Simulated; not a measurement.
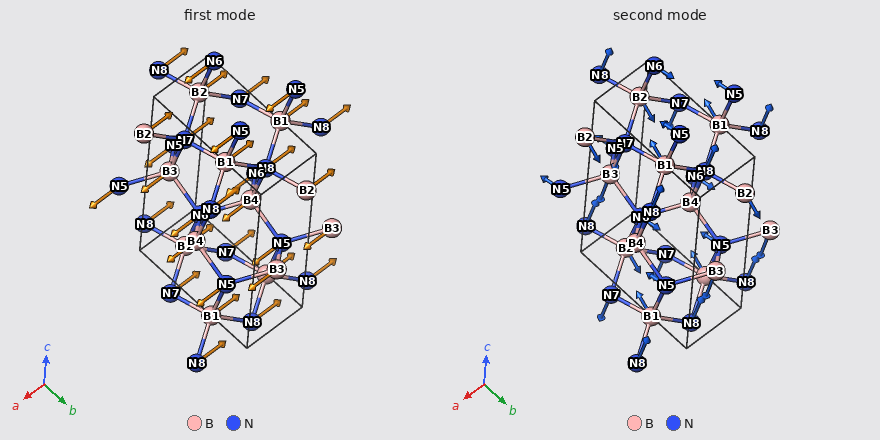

The system is BN (P6_3mc, No. 186; 8 atoms in the cell); the picture shows the reference structure; its two panels give the patterns of the first and the second mode as arrows. The energy is mapped over two normal modes frozen in (zone-centre modes of the 8-atom cell of this scan, which folds in the wave vector (0, 1/2, 1/2) of the primitive cell). Coordinates scanned: (1) amplitude of mode 4 (476 cm⁻¹), largest displacement; (2) amplitude of mode 9 (626 cm⁻¹), largest displacement. Nothing is relaxed (the cell and all other modes fixed). The grid has 7 × 7 points; 16 points were computed and 33 follow by symmetry. Points are written as (first, second). Energies: meV per cell, counted from the lowest grid point. Computed with DFT LDA, scalar-relativistic, plane waves, PAW. Settings: cutoff 520 eV, k-mesh 10×10×10, gaussian smearing 0.05 eV, no spin polarisation.

Its coordinates:

```
CELL_PARAMETERS angstrom
-2.52279 0.00000 0.00000
0.00000 4.36960 0.00000
1.26139 -2.18480 -4.17449
ATOMIC_POSITIONS crystal
B 0.00014 0.66681 0.00029
B 0.50014 0.16681 0.00029
B 0.75014 0.08348 0.50029
B 0.25014 0.58348 0.50029
N 0.18736 0.85402 0.37471
N 0.68736 0.35402 0.37471
N 0.93736 0.27069 0.87471
N 0.43736 0.77069 0.87471
```

Range: amplitude of mode 4 (476 cm⁻¹), largest displacement from −0.06 to 0.06 Å; amplitude of mode 9 (626 cm⁻¹), largest displacement from −0.083 to 0.083 Å.

Predict the map.

The lowest grid point is at (0.00 Å, 0.000 Å). No other kind of well shows on this grid. The highest grid point, (−0.06 Å, −0.083 Å), lies 443 meV above the lowest. The gap on the k-mesh is 5.0 eV at the lowest point and runs from 4.9 to 5.0 eV over the map.

| second ↓, first → | −0.06 | −0.04 | −0.02 | 0.00 | 0.02 | 0.04 | 0.06 |
| --- | --- | --- | --- | --- | --- | --- | --- |
| 0.083 | 443 | 365 | 319 | 303 | 319 | 365 | 443 |
| 0.055 | 275 | 197 | 150 | 135 | 150 | 197 | 275 |
| 0.028 | 175 | 96 | 49 | 34 | 49 | 96 | 175 |
| 0.000 | 141 | 63 | 16 | 0 | 16 | 63 | 141 |
| −0.028 | 175 | 96 | 49 | 34 | 49 | 96 | 175 |
| −0.055 | 275 | 197 | 150 | 135 | 150 | 197 | 275 |
| −0.083 | 443 | 365 | 319 | 303 | 319 | 365 | 443 |

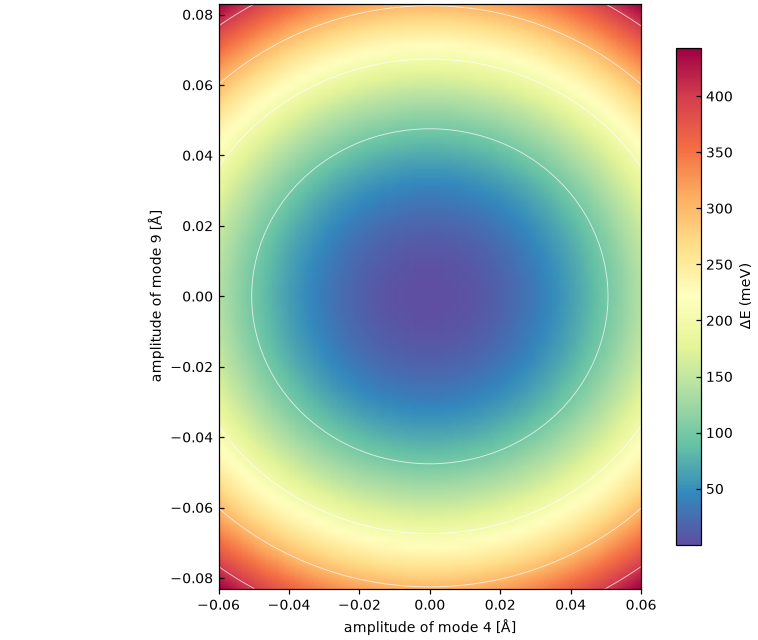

Drawn: a smooth colour map with a few white contour lines. Between grid points the surface is interpolated.

The whole map (16 points run) took 16 min on 2 threads of Arm Neoverse N1, on a shared host.

PAW datasets: the set soft_1.
